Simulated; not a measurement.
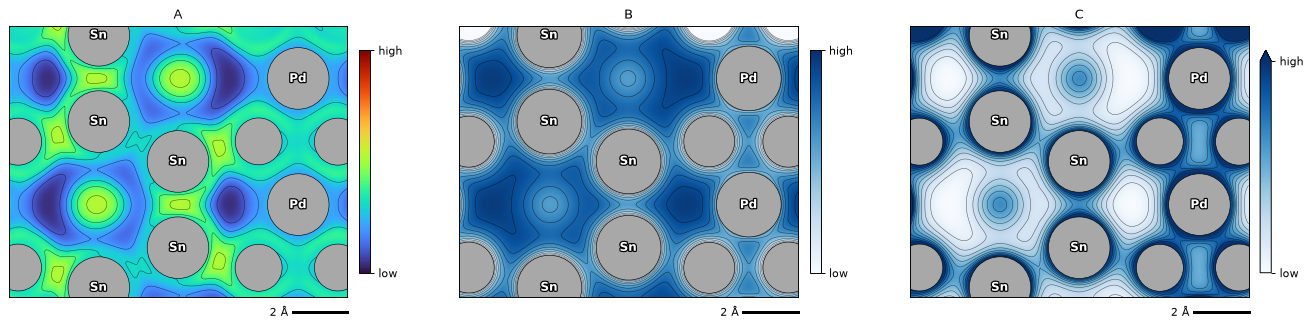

Sn₄Pd: 3 fields on the (101) plane of the conventional cell, with unlabelled colour scales. Grey discs cover the atomic cores.

Space group Ccce; changed on purpose from its base cell (volume × 1.06, shape and atoms relaxed); computed pressure about −3 GPa in this cell.

Theory: DFT PBEsol, scalar-relativistic, plane waves, PAW.

Q: Which field does each panel show? The fields are: electron localisation function, electrostatic potential energy of an electron and valence pseudo-density.

A: Panel A: electron localisation function. Panel B: electrostatic potential energy of an electron (low next to the atoms, rising into the space between them). Panel C: valence pseudo-density. From the grid: Sn–Sn (3.16 Å): ρ at the midpoint is about 0.21 e/Å³; the ELF reaches about 0.55 near the midpoint. Sn–Sn (3.25 Å): the density is about 0.17 e/Å³ at the midpoint; the ELF is about 0.30 at the midpoint (no shared electron pair shows on this line).

A run of the PBEsol fixed-volume relaxation behind this (10 atoms in its input) needed 3.1 min of wall time on 2 threads of Arm Neoverse V1, with a peak memory of 1.1 GiB. The host was shared, and the program was a development build.
